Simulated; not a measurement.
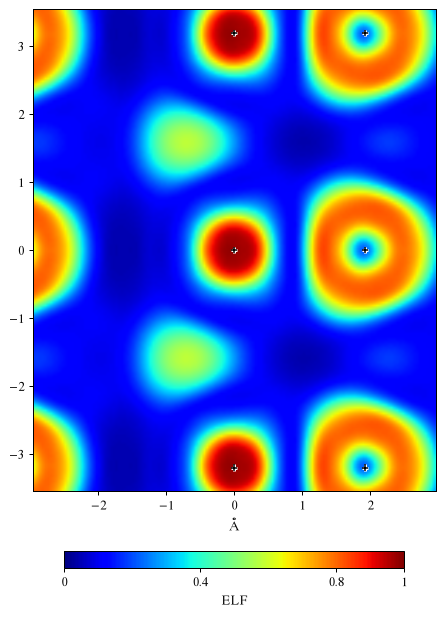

The ELF on a plane through atoms (crosses mark nuclei in the plane).

These are results of DFT PBEsol, scalar-relativistic, plane waves, PAW, not measurements.

Candidates:
A. SnSe₂, a = 4.11 Å, b = 4.11 Å, c = 5.30 Å, α = 90.00°, β = 90.00°, γ = 120.00°. Space group P-3m1; not relaxed (largest force 0.8 eV/Å).
B. Hf₂N, a = 5.30 Å, b = 5.30 Å, c = 3.23 Å, α = 90.00°, β = 90.00°, γ = 90.00°. Space group P4₂/mnm; a cell that goes back to a database of computed crystals (as listed there, or changed since), not necessarily the ambient phase.
C. CoO, a = 3.20 Å, b = 3.20 Å, c = 5.23 Å, α = 90.00°, β = 90.00°, γ = 120.00°. Space group P6₃mc; a cell that goes back to a database of computed crystals (as listed there, or changed since), not necessarily the ambient phase; computed pressure about −10 GPa in this cell; spin-polarised.

Q: Which system is this?

A: Candidate C: CoO on the (11̄0) plane of the cell of the magnetic structure, which holds Co and O. Co–O (1.92 Å): the ELF peaks at about 0.85 in the valence shell of O, 0.6 Å from its nucleus, and is about 0.20 at the midpoint: no shared electron pair shows on this line.

Wall times: PBEsol single point (2 runs, 3 to 4 atoms), 17 s to 1.7 min each; PBEsol cell relaxation (6 atoms), 2.7 min. They ran on one thread of various Intel Xeon processors. The times give a sense of scale, and aren't a controlled comparison. The hosts were shared with other jobs. The program was a development build.
